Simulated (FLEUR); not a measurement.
**A series of single points on AlCo**

System: AlCo (Pm-3m, 2 atoms in the cell).
Method: Kohn-Sham DFT of a periodic cell, BLYP, all-electron, spin-polarised (FLEUR MaX-R8.1 (later development tree)).

The 5 runs differ only in the geometry, by an even scaling of the cell at fixed fractional positions. The structure derives from a Materials Project entry.

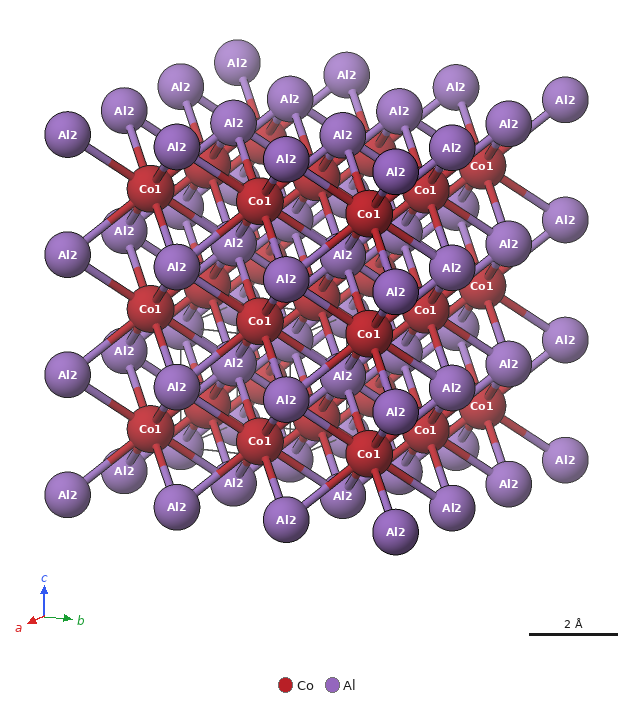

Figure 1. The structure of run 3 (ball-and-stick view of the cell of the calculation, repeated 3 × 3 × 3, seen slightly off an axis; atoms are numbered from 1 in the order of the input). An atom can appear more than once, as a periodic image.

**Input of run 3**
```
<?xml version="1.0" encoding="UTF-8" standalone="no"?>
<fleurInput fleurInputVersion="0.39">
   <comment>
      AlCo                                                                                                
   </comment>
   <calculationSetup>
      <cutoffs Kmax="5.05" Gmax="15.7" GmaxXC="15.7" numbands="0"/>
      <scfLoop itmax="60" minDistance="0.00001" maxIterBroyd="15" imix="Anderson" alpha="0.05" precondParam="0.0" spinf="2.0" sdNocoIR="T"/>
      <coreElectrons ctail="T" frcor="F" kcrel="0" coretail_lmax="0"/>
      <xcFunctional name="LibXC" relativisticCorrections="F">
         <LibXCName exchange="gga_x_b88" correlation="gga_c_lyp"/>
      </xcFunctional>
      <magnetism jspins="2"/>
      <soc l_soc="F" theta="0.0" phi="0.0" spav="F"/>
      <expertModes spex="0" secvar="F"/>
      <geometryOptimization l_f="F" forcealpha="1.0" forcemix="BFGS" epsdisp="0.00001" epsforce="0.00001"/>
      <ldaU l_linMix="F" mixParam="0.05" spinf="1.0"/>
   </calculationSetup>
   <cell>
      <bzIntegration valenceElectrons="28.0" mode="hist" fermiSmearingEnergy="0.00183747">
         <kPointListSelection listName="default-1"/>
         <!-- k-points included here -->
         <xi:include xmlns:xi="http://www.w3.org/2001/XInclude" href="kpts.xml"> </xi:include>
      </bzIntegration>
      <!-- symmetry operations included here -->
      <xi:include xmlns:xi="http://www.w3.org/2001/XInclude" href="sym.xml"> </xi:include>
      <bulkLattice scale="1.0000000000">
         <bravaisMatrix>
            <row-1>    5.3278999017180997     0.0000000000000000     0.0000000000000000</row-1>
            <row-2>    0.0000000000000000     5.3278999017180997     0.0000000000000000</row-2>
            <row-3>    0.0000000000000000     0.0000000000000000     5.3278999017180997</row-3>
         </bravaisMatrix>
      </bulkLattice>
   </cell>
   <atomSpecies>
      <species name="Cobalt (Co2.001" element="Co" atomicNumber="27">
         <mtSphere radius="2.2" gridPoints="751" logIncrement="0.016"/>
         <atomicCutoffs lmax="9" lnonsphr="9"/>
         <electronConfig flipSpins="F">
            <coreConfig>(1s1/2) (2s1/2) (2p1/2) (2p3/2)</coreConfig>
            <valenceConfig>(3s1/2) (3p1/2) (3p3/2) (4s1/2) (3d3/2) (3d5/2)</valenceConfig>
            <stateOccupation state="(3d3/2)" spinUp="1.5005" spinDown="1.2995"/>
            <stateOccupation state="(3d5/2)" spinUp="3.0" spinDown="1.2"/>
         </electronConfig>
         <energyParameters s="4" p="4" d="3" f="4"/>
         <lo type="SCLO" l="0" n="3" eDeriv="0"/>
         <lo type="SCLO" l="1" n="3" eDeriv="0"/>
         <lo type="SCLO" l="1" n="3" eDeriv="1"/>
         <lo type="SCLO" l="2" n="3" eDeriv="2"/>
         <lo type="SCLO" l="3" n="4" eDeriv="2"/>
      </species>
      <species name="Aluminum (Al)" element="Al" atomicNumber="13">
         <mtSphere radius="1.94" gridPoints="661" logIncrement="0.017"/>
         <atomicCutoffs lmax="8" lnonsphr="8"/>
         <electronConfig flipSpins="F">
            <coreConfig>(1s1/2)</coreConfig>
            <valenceConfig>(2s1/2) (2p1/2) (2p3/2) (3s1/2) (3p1/2) (3p3/2)</valenceConfig>
            <stateOccupation state="(3p1/2)" spinUp="0.166667" spinDown="0.166667"/>
            <stateOccupation state="(3p3/2)" spinUp="0.333333" spinDown="0.333333"/>
         </electronConfig>
         <energyParameters s="3" p="3" d="3" f="4"/>
         <lo type="SCLO" l="0" n="2" eDeriv="0"/>
         <lo type="SCLO" l="1" n="2" eDeriv="0"/>
         <lo type="SCLO" l="2" n="3" eDeriv="2"/>
         <lo type="SCLO" l="3" n="4" eDeriv="2"/>
      </species>
   </atomSpecies>
   <atomGroups>
      <atomGroup species="Cobalt (Co2.001">
         <relPos label="                   1">1.000/2.000 1.000/2.000 1.000/2.000</relPos>
         <force calculate="T" relaxXYZ="TTT"/>
      </atomGroup>
      <atomGroup species="Aluminum (Al)">
         <relPos label="                   2">.0000000000 .0000000000 .0000000000</relPos>
         <force calculate="T" relaxXYZ="TTT"/>
      </atomGroup>
   </atomGroups>
   <output dos="F" band="F" slice="F">
      <checks vchk="F" cdinf="F"/>
      <bandDOS minEnergy="-.5*Htr" maxEnergy="0.5*Htr" sigma="0.015" storeEVData="T"/>
      <vacuumDOS vacdos="F" integ="F" star="F" nstars="0" locx1="0.0" locy1="0.0" locx2="0.0" locy2="0.0" nstm="0" tworkf="0.0"/>
      <unfoldingBand unfoldBand="F" supercellX="1" supercellY="1" supercellZ="1"/>
      <plotting iplot="0" polar="F">
         <plot TwoD="T" vec1="  1.0  0.0  0.0" vec2="  0.0  1.0  0.0" vec3="  0.0  0.0  1.0" zero="  0.0  0.0  0.0" file="plot"/>
      </plotting>
      <chargeDensitySlicing numkpt="0" minEigenval="0.0" maxEigenval="0.0" nnne="0" pallst="F"/>
      <specialOutput eonly="F"/>
      <moessbauerParams electricFieldGradient="T" isomerShift="T" coreHyperfine="T" valenceHyperfine="T"/>
      <magneticCircularDichroism mcd="F" energyLo="-10.0" energyUp="0.0"/>
   </output>
  <!-- We include the file relax.xml here to enable relaxations (see documentation) -->
  <xi:include xmlns:xi="http://www.w3.org/2001/XInclude" href="relax.xml"> <xi:fallback/> </xi:include>
</fleurInput>
```

Command:
```bash
inpgen -f crystal.txt -profile fastHighL; fleur_MPI
```

Lattice vectors (Å) and fractional positions of run 3:
```
   2.819403    0.000000    0.000000
   0.000000    2.819403    0.000000
   0.000000    0.000000    2.819403
Co  0.500000  0.500000  0.500000
Al  0.000000  0.000000  0.000000
```

Run 2 has the same physical settings and fractional positions; its lattice vectors (Å) are:
```
   2.781298    0.000000    0.000000
   0.000000    2.781298    0.000000
   0.000000    0.000000    2.781298
```

**Results, with one run withheld**

| run | volume per atom (Å³) | free energy per atom, from the lowest run given (meV) |
| --- | --- | --- |
| 1 | 10.533 | 99.17 |
| 2 | 10.758 | ? |
| 3 | 11.206 | 22.56 |
| 4 | 11.654 | 2.41 |
| 5 | 11.878 | 0.00 |

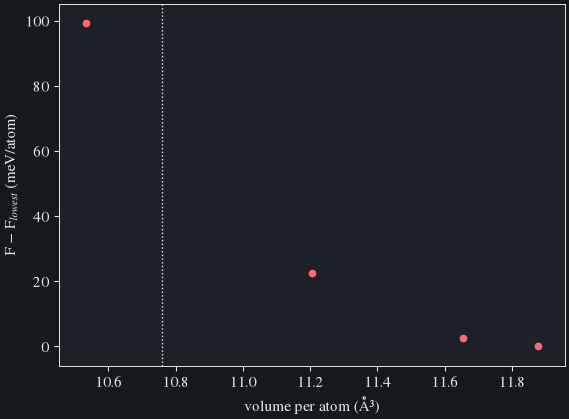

Figure 2. Free energy per atom of the runs given; the dotted line marks run 2.

What should run 2 give?

A quadratic polynomial in V^(−2/3) (the Birch–Murnaghan form), fitted to the 4 runs given, misses them by at most 0.02 meV per atom. With x = V^(−2/3) − 0.19861 Å⁻², it reads F = 16.625 + 5048 x + 3.8291e+05 x² (meV per atom). At run 2 it gives 66.53 meV per atom, and the run itself gives 66.55. The fit has no minimum inside this range.

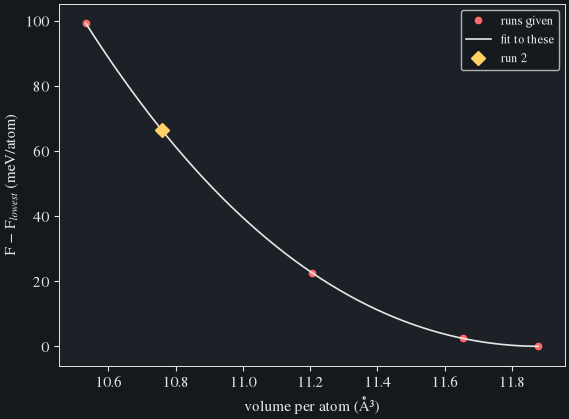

Figure 3. The fit and the withheld run.

**Output (run 2)**
```
Welcome to FLEUR        (www.flapw.de)
      MaX-Release 8.1          (www.max-centre.eu)
 func_ids         131         106         131         106
The functional 'Becke 88' is an exchange functional, it belongs to the 'GGA' family and is defined in the reference(s):
[1] A. D. Becke.,  Phys. Rev. A 38, 3098 (1988)
The functional 'Lee, Yang & Parr' is a correlation functional, it belongs to the 'GGA' family and is defined in the reference(s):
[1] C. Lee, W. Yang, and R. G. Parr.,  Phys. Rev. B 37, 785 (1988)
[2] B. Miehlich, A. Savin, H. Stoll, and H. Preuss.,  Chem. Phys. Lett. 157, 200 (1989)
 Using same functional for VXC and EXC

 ========== k-point set info ==========
 Selected k-point list: default-1
 k-point list type: mesh
 9 x 9 x 9
 Number of k points: 35

 ------------Calculation Setup---------------------------
 Number of MPI-tasks      :            1
 Number of PE/node        :            1
 Number of OMP-threads    :            1
 Most efficient MPI parallelization for:
           1           5           7          35
 Additional eigenvalue parallelization possible
 Number of basis functions:          392
 Approximate size of matrices (H+S) per k-point:         0.002 GB
 --------------------------------------------------------

 Iteration:     1   Distance:      34.61819743 me/bohr^3

 Iteration:     2   Distance:      31.50492648 me/bohr^3

 Iteration:     3   Distance:      25.74397105 me/bohr^3

 Iteration:     4   Distance:      21.46465436 me/bohr^3

 Iteration:     5   Distance:       9.17425831 me/bohr^3

 Iteration:     6   Distance:      10.16195657 me/bohr^3

 Iteration:     7   Distance:       8.23606076 me/bohr^3

 Iteration:     8   Distance:       8.36813646 me/bohr^3

 Iteration:     9   Distance:       5.81424808 me/bohr^3

 Iteration:    10   Distance:       1.64347742 me/bohr^3

 Iteration:    11   Distance:       1.86304840 me/bohr^3

 Iteration:    12   Distance:       0.56138889 me/bohr^3

 Iteration:    13   Distance:       0.58204127 me/bohr^3

 Iteration:    14   Distance:       0.15826361 me/bohr^3

 Iteration:    15   Distance:       0.09158378 me/bohr^3

 Iteration:    16   Distance:       0.08942659 me/bohr^3

 Iteration:    17   Distance:       0.07038718 me/bohr^3

 Iteration:    18   Distance:       0.02159412 me/bohr^3

 Iteration:    19   Distance:       0.00900308 me/bohr^3

 Iteration:    20   Distance:       0.01415549 me/bohr^3

 Iteration:    21   Distance:       0.00306121 me/bohr^3

 Iteration:    22   Distance:       0.00064004 me/bohr^3

 Iteration:    23   Distance:       0.00084093 me/bohr^3

 Iteration:    24   Distance:       0.00023891 me/bohr^3

 Iteration:    25   Distance:       0.00007006 me/bohr^3

 Iteration:    26   Distance:       0.00002523 me/bohr^3

 Iteration:    27   Distance:       0.00000261 me/bohr^3

 ********************************************************************
 Run finished successfully
 Stop message:
   all done
 ********************************************************************
```

Time and hardware: 5 timed runs behind this (BLYP equation of state; inputs of 2 atoms) took 79 to 99 s of wall time each (median 85 s), on one thread of Arm Neoverse V2. The hosts were shared, so the times are rough.
